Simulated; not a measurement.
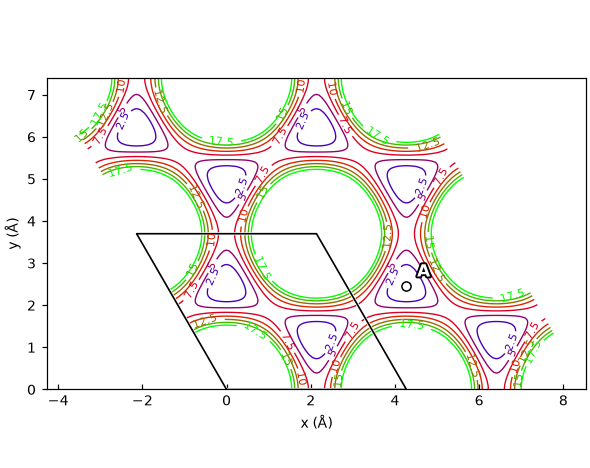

A bilayer of two BiTeBr sheets (1T type), the upper one turned upside down (mirrored in its plane) (6 atoms in the cell). 
- The upper layer of a bilayer is slid over the lower one; relaxed at each slide: nothing; the origin of the map has Te6 above Te3; the distance between the facing planes is held at 3.73 Å.
- Places are given modulo a cell vector. The map is drawn in real space over the plane of the slide.
- Grid: 9 × 9 points; 12 points were computed and 69 follow by symmetry.
- Energies: mJ/m², counted from the lowest grid point.
- At a held distance the lowest stacking need not be the one that binds best once the distance relaxes.
- Theory: DFT PBE+D3(BJ), scalar-relativistic, plane waves, PAW. Settings: cutoff 420 eV, k-mesh 6×6×1, gaussian smearing 0.05 eV, no spin polarisation.

In the figure: contour lines labelled in mJ/m² (none above 17.5), the outline of one cell of the 2 × 2 shown, the point A. Between grid points the surface is interpolated.

### What is the easiest way out of the well at A, and how high is the barrier?

The easiest path leads from the well at (3/9, 6/9) of the cell vectors to a well of about the same depth at (6/9, 3/9) of the cell vectors. Its highest point lies about 6.3 mJ/m² above the bottom of the first well on the interpolated surface, at about (0.00, 0.50) of the cell vectors. This is the barrier on the constrained surface; relaxing the other coordinates would change it.

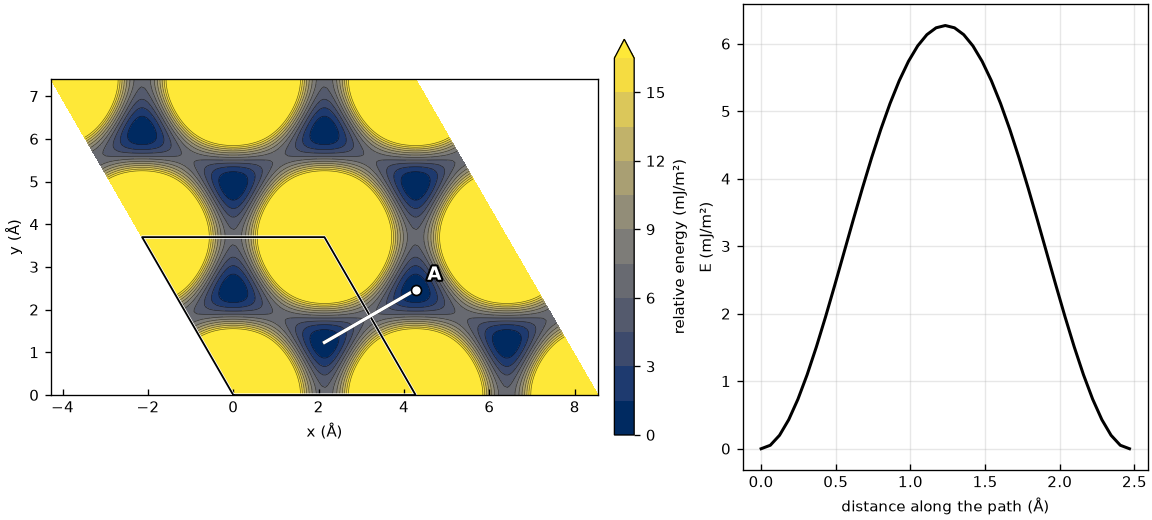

The picture shows filled contours, a line along the lowest path, the outline of one cell of the 2 × 2 shown, one colour for all values above the top of the scale, the energy along the path at the right. Between grid points the surface is interpolated.

Cost: the run behind this (6 atoms in its input) needed 3 min on one thread of Intel Xeon 6975P-C (Granite Rapids). Command: `dft run input.yaml --threads 1 --pin off --max-ram 3072MiB --backend cpu --events-out ev --progress --plain --runs-dir out`. The host was shared with other jobs. The program was a development build.
